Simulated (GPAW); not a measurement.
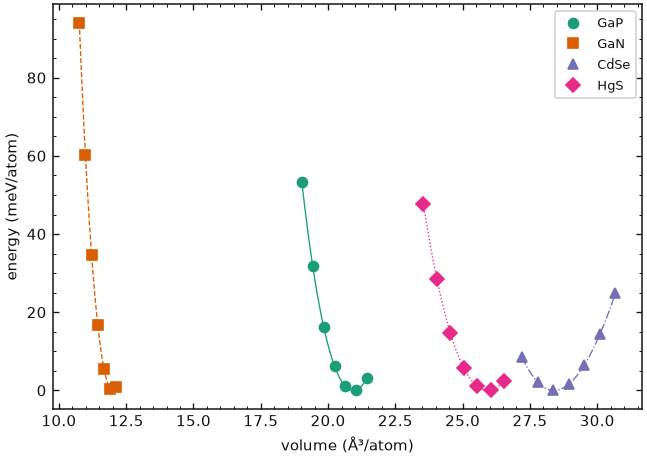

Calculation (GPAW 26.7.0): PAW DFT in plane waves, on a grid or in atomic orbitals, no spin polarisation; energies at scaled volumes of the given cell, shape and fractions fixed, counted from the fit's minimum, third-order Birch-Murnaghan fit. Level: PBE with D3.

```json
{"setting": "occupations", "value": "Fermi–Dirac"}
{"setting": "smearing width", "value": "0.05 eV"}
{"setting": "potentials", "value": "GPAW PAW data sets (gpaw data 1.2.1)"}
```

**Figure.** Energy against volume, with one curve for each compound, for CdSe, GaN, GaP and HgS (all in space group F-43m (No. 216)).

Settings that differ: GaP: wave cutoff 600 eV, k mesh 8×8×8; GaN: wave cutoff 800 eV, k mesh 10×10×10; CdSe: wave cutoff 600 eV, k mesh 6×6×6; HgS: wave cutoff 600 eV, k mesh 6×6×6.

The fitted equilibrium volumes, smallest first, are GaN 12.001, GaP 20.931, HgS 25.927, CdSe 28.397 Å³/atom. The fitted bulk moduli, smallest first, are CdSe 50.7, HgS 57.1, GaP 82.6, GaN 189.2 GPa.

Keep in mind: spin-orbit coupling left out, heavy elements (HgS).

Run times: 4 timed runs behind this (PBE+D3 equation of state; inputs of 2 atoms) took 28 to 52 s of wall time each, on one thread of various AMD EPYC and Intel Xeon processors. The hosts were shared with other jobs, which can slow a run.
